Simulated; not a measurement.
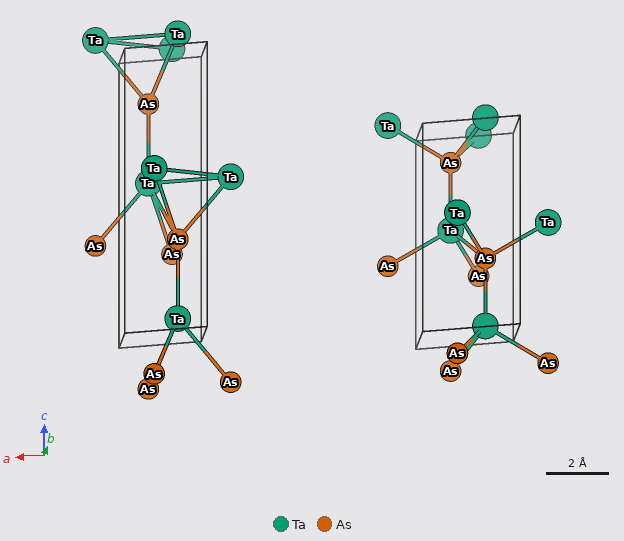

Two geometries of crystalline TaAs (a generated structure, set up in P6_3mc) (coarse preliminary run), drawn at one scale. One is the start of a relaxation, the other its converged end. The picture is a ball-and-stick view of the cell of the calculation, seen from a free direction.

The calculation used DFT PBEsol, scalar-relativistic, plane waves, PAW. (plane-wave cutoff 420 eV; k-point mesh 6 × 6 × 4; occupations gaussian; smearing width 0.1 eV; no spin polarisation; cell and atoms relaxed; force threshold 0.05 eV/Å; at most 60 steps)

Which of the two is the end point?

The left one is the relaxed one. Case: N → As on all its sites, cell and atoms relaxed. The energy falls by 698 meV per atom in 14 accepted moves (17 points after the start). Largest force component: 1.1 eV/Å at the start, 0.0025 eV/Å at the end. The pressure goes from 36.74 to −0.02 GPa. The line search rejected the trial step at point 8 of the run, counted from 0. The SCF was repeated twice at an unchanged geometry on a basis and grid sized afresh for the cell, which shifted the energy by 33.1 meV per atom at most. The largest moves relative to the cell, 0.22 Å, are those of Ta and As atoms. By element the largest moves are As 0.22 Å, Ta 0.22 Å. The volume changes by −2.7 %, with a = b 3.528 → 2.976 Å (−15.6 %), c 6.841 → 9.349 Å (+36.7 %). Some distances before and after: As–As 3.528 → 2.976 Å, Ta–Ta 3.528 → 2.976 Å, As–Ta 2.221 → 2.604 Å, As–Ta 2.363 → 2.691 Å. Bond angles that change, for instance: As–Ta–As 96.5° → 67.2°, Ta–As–Ta 96.5° → 67.2°, As–Ta–As 120.5° → 140.3°. The space group stays P6_3mc (No. 186). The run took 44 s on 1 thread of Intel(R) Xeon(R) 6975P-C (Granite Rapids), with other jobs on the host, peak memory 0.42 GiB.
